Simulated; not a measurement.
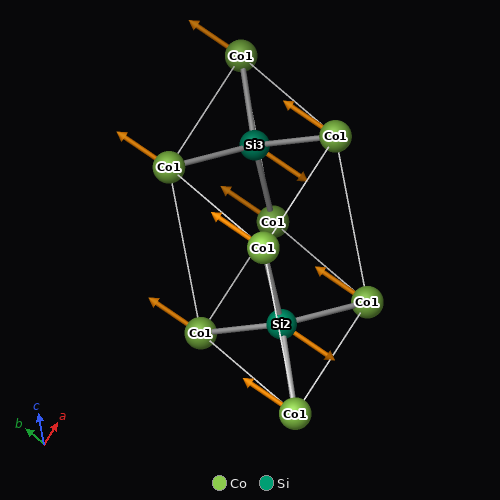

The system is CoSi₂ (Fm-3m, No. 225; 3 atoms in the cell); the picture shows the reference structure; orange arrows give the pattern of the mode. 
- The energy is mapped over a normal mode and a strain (zone-centre modes of the 3-atom cell of this scan) (x, y and z along the cube axes).
- Coordinates scanned: (1) amplitude of mode 4 (344 cm⁻¹), largest displacement in the unstrained cell; (2) equal normal strain along x, y and z.
- Nothing is relaxed (the pattern is fixed in fractional coordinates).
- Grid: 11 × 7 points; 42 points were computed and 35 follow by symmetry.
- Points are written as (first, second).
- Energies are in meV per cell, from the lowest grid point.
- The runs have no spin polarisation; a magnetic state may lie lower.
- These are results of DFT PBEsol, scalar-relativistic, plane waves, PAW, not measurements. Settings: cutoff 520 eV, k-mesh 14×14×14, gaussian smearing 0.15 eV, no spin polarisation.

Its coordinates:

```yaml
crystal:
  lattice:
    - [0.00000, 2.65635, 2.65635]
    - [2.65635, 0.00000, 2.65635]
    - [2.65635, 2.65635, 0.00000]
  atoms:
    - { symbol: Co, position: [0.00000, 0.00000, 0.00000] }
    - { symbol: Si, position: [0.25000, 0.25000, 0.25000] }
    - { symbol: Si, position: [0.75000, 0.75000, 0.75000] }
```

Range: amplitude of mode 4 (344 cm⁻¹), largest displacement in the unstrained cell from −0.112 to 0.112 Å; equal normal strain along x, y and z from −2.50 to 2.50 %.

**Predict the map.**

The lowest grid point is at (0.000 Å, 0.00 %). No other kind of well shows on this grid. The highest grid point, (−0.112 Å, −2.50 %), lies 516 meV above the lowest.

| second ↓, first → | −0.112 | −0.090 | −0.067 | −0.045 | −0.022 | 0.000 | 0.022 | 0.045 | 0.067 | 0.090 | 0.112 |
| --- | --- | --- | --- | --- | --- | --- | --- | --- | --- | --- | --- |
| 2.50 | 348 | 265 | 200 | 154 | 126 | 117 | 126 | 154 | 200 | 265 | 348 |
| 1.67 | 306 | 215 | 145 | 94 | 64 | 54 | 64 | 94 | 145 | 215 | 306 |
| 0.83 | 289 | 190 | 113 | 58 | 25 | 14 | 25 | 58 | 113 | 190 | 289 |
| 0.00 | 299 | 191 | 108 | 48 | 12 | 0 | 12 | 48 | 108 | 191 | 299 |
| −0.83 | 338 | 222 | 131 | 66 | 28 | 15 | 28 | 66 | 131 | 222 | 338 |
| −1.67 | 410 | 284 | 187 | 117 | 75 | 61 | 75 | 117 | 187 | 284 | 410 |
| −2.50 | 516 | 381 | 275 | 200 | 155 | 140 | 155 | 200 | 275 | 381 | 516 |

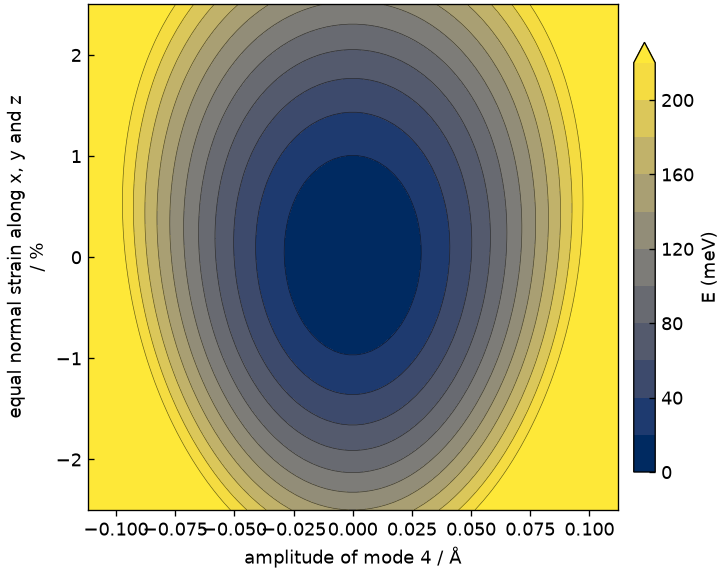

Drawn: filled contours, one colour for all values above the top of the scale. Between grid points the surface is interpolated.

Each point was launched as `dft run input.yaml --threads 2 --pin off --max-ram 4096MiB --backend cpu --events-out ev --progress --plain --runs-dir out`. The whole map (42 points run) took 12 min on 2 threads of Arm Neoverse N1, with other jobs on the host.

PAW datasets: the set soft_1.
